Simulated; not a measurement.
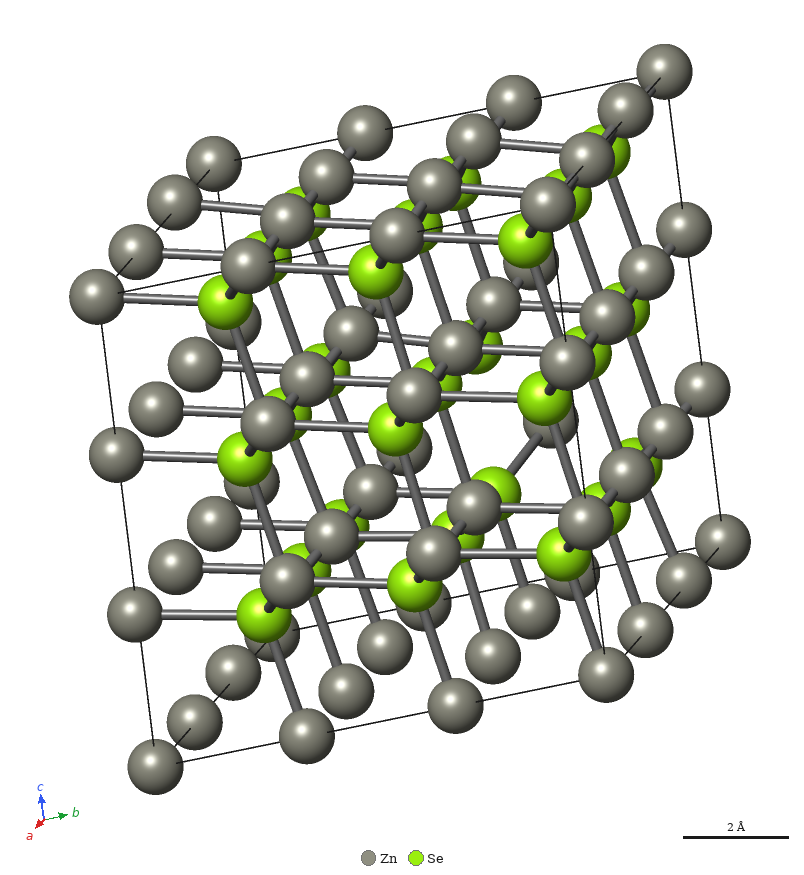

Ball-and-stick representation of a periodic structure, projected slightly off an axis. Thin lines show the simulation cell, with boundary atoms drawn in all their periodic places.

The composition is Zn26Se27.

### What surrounds each Zn atom?

Four Se in a tetrahedral arrangement at about 2.4 to 2.5 Å.

### What extended units do the bonds make?

The bonds build a three-dimensional framework.

Origin of the cell: a structure listed in the Materials Project, repeated into a supercell with a point defect put in. Earlier steps of the study may have refined or changed the cell and positions. It went into a calculation with the program.

Timing: the PBE path search behind this took 34 min of wall time on 8 threads of Intel Xeon Platinum 8488C (Sapphire Rapids). Shared host; development build.
